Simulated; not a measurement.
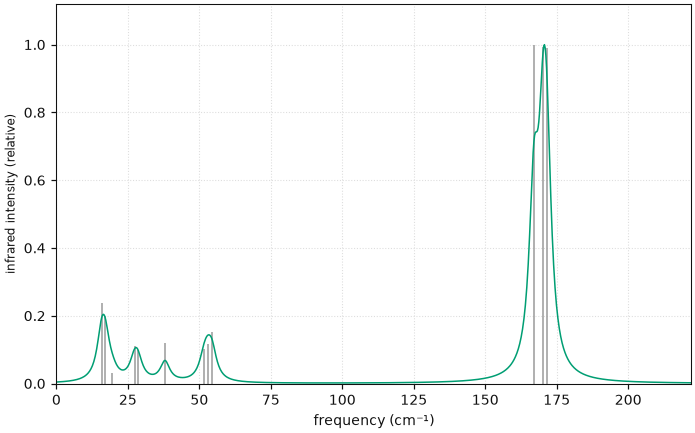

The picture above shows the infrared spectrum of the zone-centre phonons for CsSrBr₃, space group P1 (No. 1). Lines are broadened by Lorentzians of 4 cm⁻¹ full width; the spectrum is scaled to its strongest line. These are zero-field (TO) frequencies; inactive modes don't show.

Starting cell:
```yaml
crystal:
  lattice:
    - [5.92638, -0.04678, -0.00557]
    - [-0.04119, 5.91454, 0.00134]
    - [-0.00002, 0.00305, 5.90568]
  atoms:
    - { symbol: Cs, position: [0.95229, 0.03083, 0.00120] }
    - { symbol: Sr, position: [0.51354, 0.50053, 0.49979] }
    - { symbol: Br, position: [0.54024, 0.50460, 0.99972] }
    - { symbol: Br, position: [0.01615, 0.47445, 0.49943] }
    - { symbol: Br, position: [0.53779, 0.99959, 0.49986] }
```

Computed with an electronic-structure code: perturbation theory at the zone centre of a relaxed insulator, optical modes (intensities summed over a level), dielectric tensors and Born charges, a negative frequency is imaginary, spin-unpolarised plane waves. Level: PBEsol.

```csv
setting,value
periodic directions,3
potentials,PAW
wave cutoff,420 eV
k mesh,4×4×4
```

Q: Which are the strongest infrared lines?

A: The strongest infrared line is at 167.0 cm⁻¹, followed by 170.2 (99 % of it), 171.5 (99 % of it) and 15.8 (24 % of it).

The PBEsol phonon run behind this took 60 s of wall time on 4 threads of Intel Xeon 6975P-C (Granite Rapids), with a peak memory of 1.4 GiB. Command: `dft run input.yaml --threads 4 --pin off --max-ram 5529MiB --backend cpu --events-out ev --progress --plain --runs-dir out`. The host was shared, and the program was a development build.
